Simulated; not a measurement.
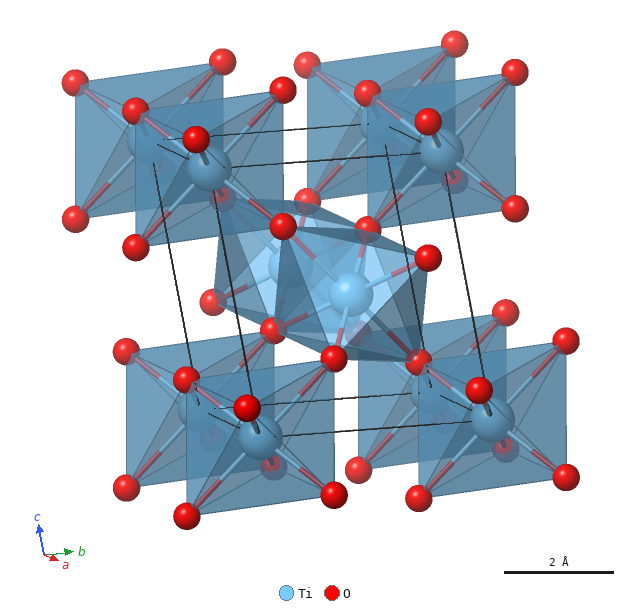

A polyhedral rendering, viewed slightly off an axis. The frame is the conventional unit cell; atoms at its boundary are shown with their periodic copies. A few atoms beyond the faces are included.

The structure is one of TiO2. Its lattice is primitive monoclinic, its space group P2_1/c (No. 14). The cell has 6 atoms, namely 2 Ti, 4 O. The polyhedra are TiO6 octahedra; they share corners and edges. Ti is coordinated by six O in a distorted octahedral arrangement at about 1.9 to 2.0 Å. Each O atom is coordinated by three Ti at about 1.9 to 2.0 Å. Some metal-metal contacts may not be counted. The bonds build a three-dimensional framework.

Its origin is a structure as deposited in the Crystallography Open Database. The cell was then strained or its atoms displaced on purpose. It went into a calculation with the program.

Timing: the r2SCAN single point behind this (6 atoms in its input) took 61 s of wall time on one thread of Intel Xeon at 2.5 GHz (Skylake/Cascade Lake), with a peak memory of 0.65 GiB. The host was shared, so the time is rough. The program was a development build.
